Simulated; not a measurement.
System: CaCl2.

The calculation's input:

```
crystal:
  lattice:
    - [0.0, 3.35497126, 3.35497126]
    - [3.35497126, 0.0, 3.35497126]
    - [3.35497126, 3.35497126, 0.0]
  atoms:
    - { symbol: Ca, position: [-0.0247721943, 0.0376575506, -0.0409601124] }
    - { symbol: Cl, position: [0.25, 0.25, 0.25] }
    - { symbol: Cl, position: [0.75, 0.75, 0.75] }
basis:
  ecutwfc: 420
kpoints:
  mp_grid: { grid: [6, 6, 6] }
hamiltonian:
  xc: pbe
scf:
  occupations: { method: gaussian, width: 0.02 }
output:
  forces: true
  stress: true
  eigenvalues: true
  populations: true
  write_density: true
  write_potential: true
  elf: true
  volumetric_format: npy
```

Run with:

```sh
dft run input.yaml --threads 1 --pin off --max-ram 1331MiB --backend cpu --events-out ev --progress --plain --runs-dir out
```

Below, planes, directions and counts refer to the conventional cell (a = 4.74 Å, b = 4.74 Å, c = 4.74 Å, α = 60.00°, β = 60.00°, γ = 60.00°).

Space group P1; a structure from a database of computed crystals, not necessarily the ambient phase; changed on purpose from its base cell (one atom moved); not relaxed (largest force 0.5 eV/Å).

Method: DFT PBE, scalar-relativistic, plane waves, PAW.

Q: What can the converged valence pseudo-density and electron localisation function tell about the bonding?

A: Ca–Cl (2.76 Å): ρ at the midpoint is about 0.2 e/Å³; the ELF peaks at about 0.90 in the valence shell of Cl, 0.8 Å from its nucleus, and is about 0.25 at the midpoint; a closed-shell, largely ionic contact.
Ca–Cl (2.80 Å): ρ at the midpoint is about 0.19 e/Å³; the ELF peaks at about 0.90 in the valence shell of Cl, 0.8 Å from its nucleus, and is about 0.25 at the midpoint; an ionic contact with no shared pair.
Ca–Cl (3.02 Å): ρ at the midpoint is about 0.12 e/Å³, with its minimum of 0.1 e/Å³ about 1.4 Å from Ca; the ELF peaks at about 0.90 in the valence shell of Cl, 0.8 Å from its nucleus, and drops to about 0.05 between the two atoms (an ionic contact with no shared pair).
Ca–Cl (3.06 Å): the density is about 0.11 e/Å³ at the midpoint, with its minimum of 0.1 e/Å³ about 1.4 Å from Ca; the ELF peaks at about 0.90 in the valence shell of Cl, 0.8 Å from its nucleus, and drops to about 0.05 between the two atoms: an ionic contact with no shared pair.

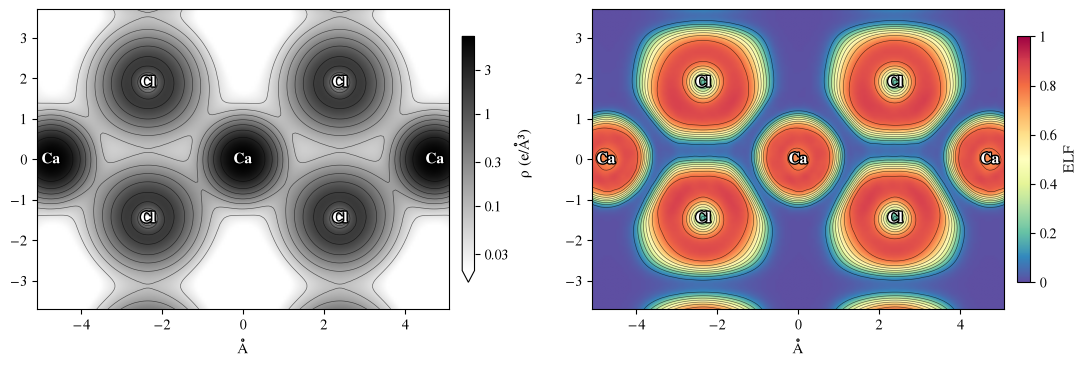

Computed valence pseudo-density and electron localisation function on the (011̄) plane of the conventional cell, in this order. 

Timing: the PBE single point behind this (3 atoms in its input) took 19 s of wall time on one thread (processor not recorded). The program was a development build.
